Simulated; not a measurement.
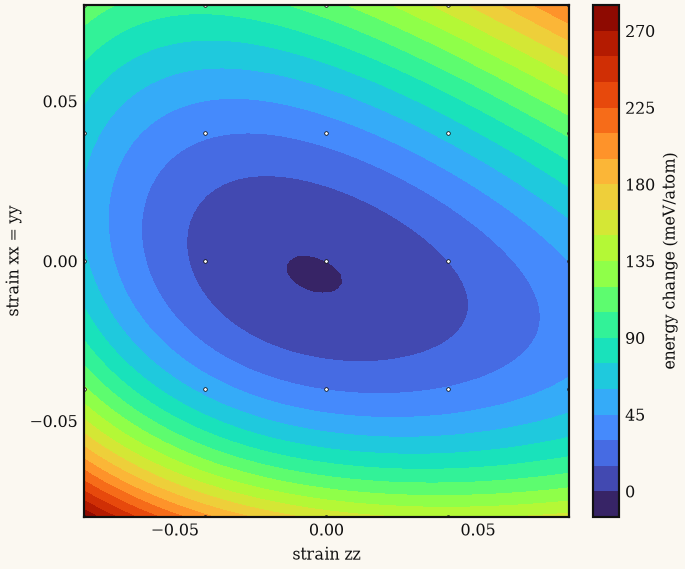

The figure shows the map of the energy change over strain zz and strain xx = yy.

Computed with an electronic-structure code: biaxial strain in the xy plane and strain along z of a crystal, fractional coordinates fixed, by plane-wave density functional theory with PAW datasets, free energies less that of the undisturbed cell, pressure positive in compression. Level: PBEsol, no spin polarisation.

Question: For which of these solids was it computed?
A. MgS, Fm-3m (No. 225), 17.6 Å³/atom
B. Hf, Fm-3m (No. 225), 21.9 Å³/atom
C. Mg, P6_3/mmc (No. 194), 23.2 Å³/atom

Answer: A, MgS: energy change from 0 meV/atom to 282 meV/atom. The others give: Hf, energy change from 0 meV/atom to 448 meV/atom; Mg, energy change from 0 meV/atom to 148 meV/atom.

For Hf, limits of the calculation: reference crystal is not relaxed.

For Mg, limits of the calculation: reference crystal is not relaxed.

For MgS, limits of the calculation: reference crystal is not relaxed.

Run times: 74 of the runs behind this (PBEsol single point) took 0.82 to 17 s of wall time each (median 6 s), on one thread of various Arm Neoverse processors. The hosts were shared, so the times are rough. The program was a development build.
